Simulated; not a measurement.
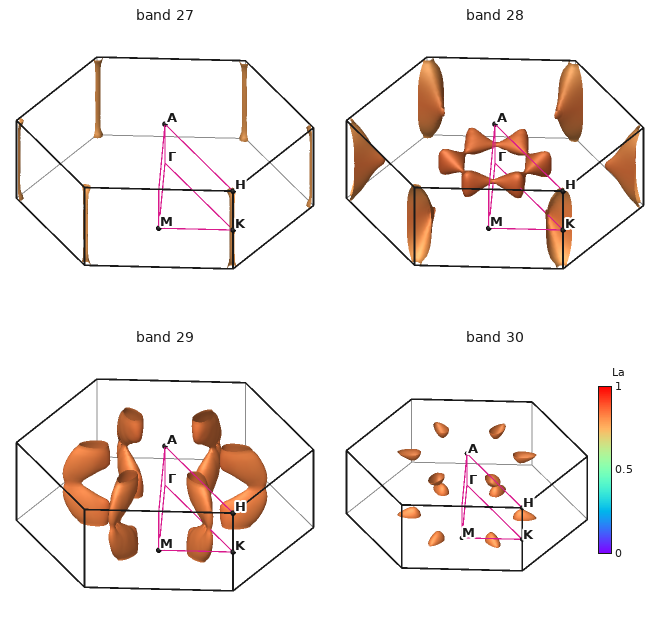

Fermi surface of LaI (P6_3/mmc), coloured by the weight of the states on La (Voronoi cells).

These are results of DFT PBE, scalar-relativistic, plane waves, PAW; levels and slopes on a dense k mesh at the converged density, not measurements. No spin polarisation. k mesh for the levels: 36×36×12. Cell and positions as given, without relaxation.

### On which elements do the states at the Fermi level lie?

Band 27: La (77 %) and I (23 %). Band 28: La (81 %) and I (19 %). Band 29: La (82 %) and I (18 %). Band 30: La (82 %) and I (18 %).

Spin-orbit coupling is left out; with La and I it can split, shift or remove sheets.

The run behind this (4 atoms in its input) took 3.7 min (wall time) on one thread of Arm Neoverse V2, with a peak memory of 1.8 GiB. The host was shared, and the program was a development build.
